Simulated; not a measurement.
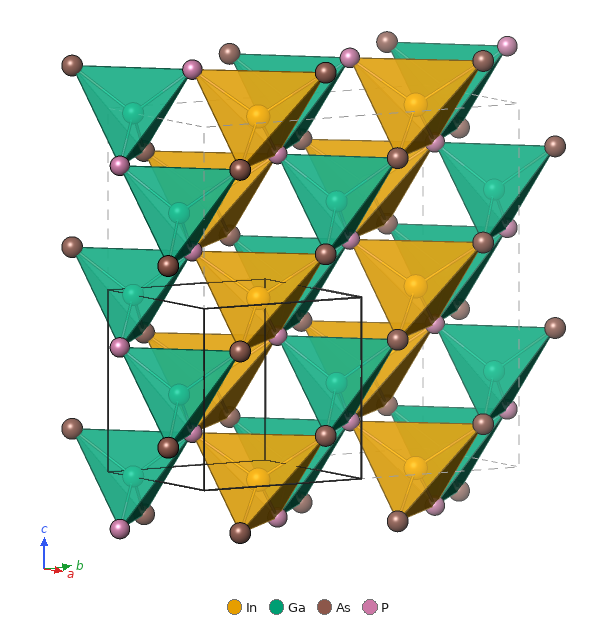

Polyhedral drawing of the structure, looking from a general direction. The picture spans 1×2×2 cells, one conventional unit cell being drawn with solid lines. Some neighbours outside the box are added.

InGaAsP, space group P222_1 (No. 17), a = 5.75 Å, b = 5.80 Å, c = 5.74 Å, α = 90.00°, β = 90.00°, γ = 90.00°.

Level of theory: DFT PBEsol, scalar-relativistic, plane waves, PAW. Settings were a 420 eV plane-wave basis, k-points about 0.18 Å⁻¹ apart, Gaussian smearing of 0.1 eV, no spin polarisation.

Question: How large a gap does the method give, if there is one?

Answer: A semiconductor at this level, with a gap of 0.33 eV.

Question: Under what pressure is the structure?

Answer: The computed pressure is 0.0 GPa, close to zero.

Provenance: a structure listed in the Materials Project, with elements exchanged, so it need not be a known form of the compound. Earlier steps of the study may have refined or changed the cell and positions. It was run through an electronic-structure code as a DFT input.

The run behind this (8 atoms in its input, 3 SCF iterations) took 3.9 min on one thread of Arm Neoverse V1, with a peak memory of 0.72 GiB. The command was `dft run input.yaml --threads 1 --pin off --max-ram 2560MiB --backend cpu --events-out ev --progress --plain --runs-dir out`. The host was shared, and the program was a development build.
